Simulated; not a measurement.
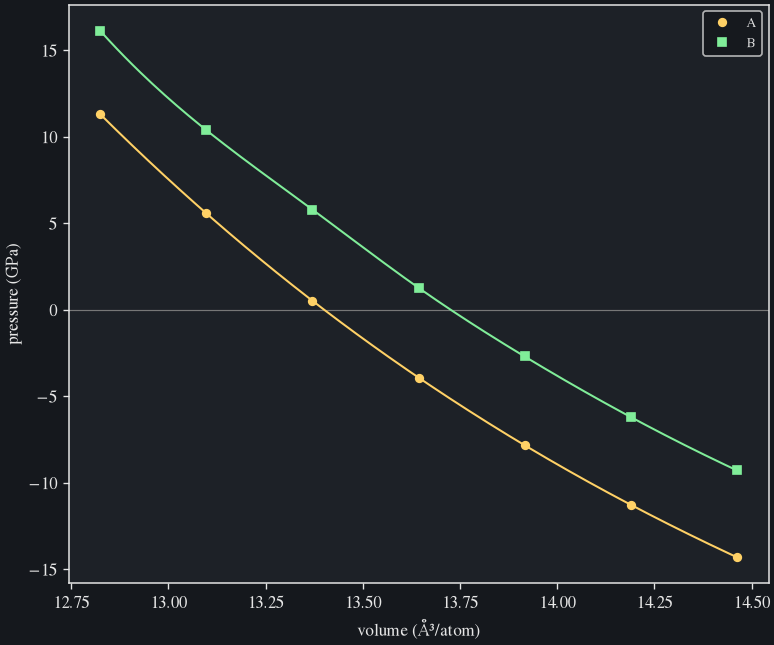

The figure shows the pressure against volume, with one curve for each functional, for CuPt (space group R-3m). The labels are replaced by letters. In alphabetical order the cases are: PBE0; PBEsol.

How it was computed, with an electronic-structure code: plane-wave DFT, no spin polarisation; energies at scaled volumes of the given cell, shape and fractions fixed, counted from the fit's minimum, third-order Birch-Murnaghan fit. All runs: no spin polarisation.

```tsv
setting	value
potentials	built-in PAW
wave cutoff	420 eV
density cutoff	1680 eV
```

Which letter stands for which functional?

A: PBEsol; B: PBE0.

Caveats: coarse k mesh (PBE0); spin-orbit coupling left out, heavy elements; the atomic fractions, and in a volume scan the shape, are frozen while scaling, which makes layered, chain and framework solids too stiff.

Run times: 16 timed runs behind this (inputs of 2 atoms) needed 2.7 s to 14 min of wall time each (median 60 s), on 2 threads of Arm Neoverse V1 or Intel Xeon at 2.5 GHz (Skylake/Cascade Lake). The hosts were shared, so the times are rough. The program was a development build.
